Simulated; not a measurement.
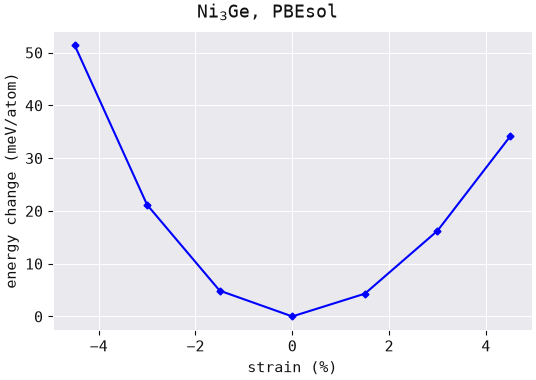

**Figure.** Energy change against strain for Ni₃Ge, space group Pm-3m (No. 221).

The energy rises on both sides of the starting structure, which is therefore the lowest of these points. The energy change is 51.47 meV/atom at strain −4.5 % and 34.10 meV/atom at 4.5 %; the lowest computed point is at strain 0.0 % (0.00 meV/atom). The solid is metallic at every point.

How it was computed, with an electronic-structure code: energy, stress and cell of a relaxed crystal along a series of strains, atoms and what the cell freedom names relaxed within the symmetry; plane waves with PAW datasets, Γ-centred k mesh; energies extrapolated to zero smearing. Level: PBEsol, no spin polarisation.

wave cutoff 420 eV; k mesh 14×14×14; occupations Gaussian; smearing width 0.1 eV; strain kind biaxial in the ab plane; cell freedom length and tilt of c free.

Structure:
```yaml
crystal:
  lattice:
    - [3.52491, 0.00000, 0.00000]
    - [0.00000, 3.52491, 0.00000]
    - [0.00000, 0.00000, 3.52491]
  atoms:
    - { symbol: Ni, position: [0.50000, 0.00000, 0.50000] }
    - { symbol: Ni, position: [0.00000, 0.50000, 0.50000] }
    - { symbol: Ni, position: [0.50000, 0.50000, 0.00000] }
    - { symbol: Ge, position: [0.00000, 0.00000, 0.00000] }
```

Keep in mind: no spin polarisation, a magnetic state may lie lower.

One of the inputs:
```
crystal:
  lattice:
    - [3.5249142964, 0.0, 0.0]
    - [0.0, 3.5249142964, 0.0]
    - [0.0, 0.0, 3.5249142964]
  atoms:
    - { symbol: Ni, position: [0.5, 0.0, 0.5] }
    - { symbol: Ni, position: [0.0, 0.5, 0.5] }
    - { symbol: Ni, position: [0.5, 0.5, 0.0] }
    - { symbol: Ge, position: [0.0, 0.0, 0.0] }
basis:
  ecutwfc: 420
kpoints:
  mp_grid: { grid: [14, 14, 14] }
hamiltonian:
  xc: pbesol
scf:
  occupations: { method: gaussian, width: 0.1 }
output:
  forces: true
  stress: true
  eigenvalues: true
```

Command:
```bash
dft run input.yaml --threads 1 --pin off --max-ram 2560MiB --backend cpu --events-out ev --progress --plain --runs-dir out
```

Wall time of the runs with 4 atoms in the input: PBEsol single point, 7.8 s; PBEsol cell relaxation (6 runs), 87 s to 2.1 min each. They ran on one thread of AMD EPYC 7R43 (Zen 3). The times give a sense of scale, and aren't a controlled comparison. The hosts were shared, so the times are rough. The program was a development build.
